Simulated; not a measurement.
# ZrS: what the fields show

```
Zr S
1.0
     5.67000    0.00000    0.00000
     0.00000    5.67000    0.00000
     0.00000    0.00000    5.67000
Zr S
4 4
Direct
  0.00000 0.00000 0.00000
  0.50000 0.50000 0.00000
  0.50000 0.00000 0.50000
  0.00000 0.50000 0.50000
  0.50000 0.00000 0.00000
  0.00000 0.50000 0.00000
  0.00000 0.00000 0.50000
  0.50000 0.50000 0.50000
```

Space group Fm-3m; changed on purpose from its base cell (strain +0.080 along x and y, +0.080 along z, atoms carried along); computed pressure about −22 GPa in this cell.

Method: DFT PBEsol, scalar-relativistic, plane waves, PAW.

Core electrons are frozen (PAW), and the valence fields are smoothed inside the atomic spheres.

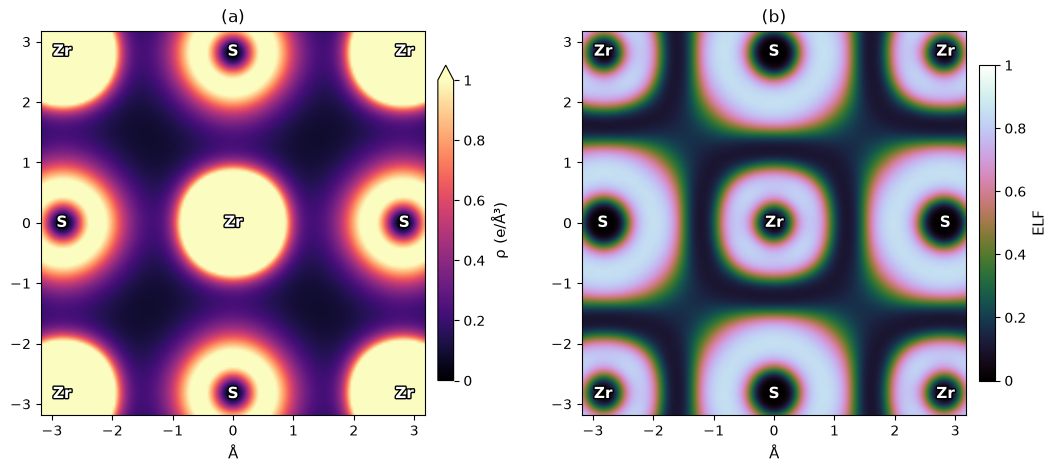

Figure 1. (a) valence charge density (pseudo); (b) ELF on the (001) plane of the conventional cell.

Interpret the plot.

- The plane passes through Zr and S nuclei.
- Zr–S (2.83 Å): the density is about 0.24 e/Å³ at the midpoint; the ELF peaks at about 0.85 in the valence shell of S, 0.9 Å from its nucleus, and is about 0.25 at the midpoint; no shared electron pair shows on this line.
- Between the atoms the lowest density in this plane is 0.09 e/Å³.
- The features right at Zr lie inside the PAW spheres, where the map follows smoothed inner orbitals and isn't to be read closely.

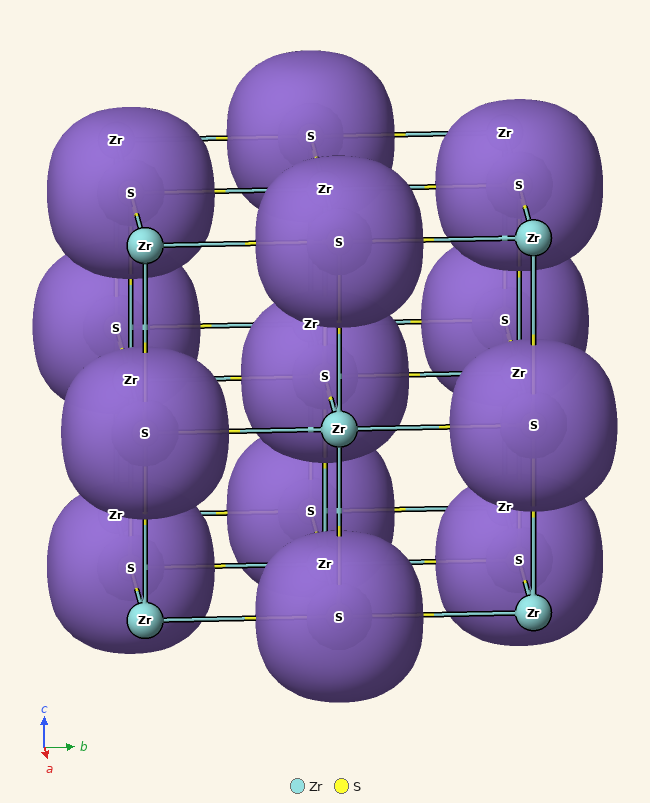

Figure 2. Isosurface of the ELF at 0.6 (purple), seen at an oblique angle. Core shells and regions of very low density are left out. Sticks mark near contacts.

Identify the bonds, lone pairs and shells in this picture.

The surface consists of four regions wrapped around S (the valence shell of each), counted in one cell of 8 atoms. Any copies at cell faces, edges or corners count once.

Does the calculation make it a metal, or give it a gap?

It has no gap at the Fermi level at this level of theory.

Cost: the PBEsol single point behind this (2 atoms in its input) needed 15 s (wall time) on one thread of Intel Xeon at 2.5 GHz (Skylake/Cascade Lake), with a peak memory of 0.42 GiB. The command was `dft run input.yaml --threads 1 --pin off --max-ram 2560MiB --backend cpu --events-out ev --progress --plain --runs-dir out`. The host was shared with other jobs. The program was a development build.
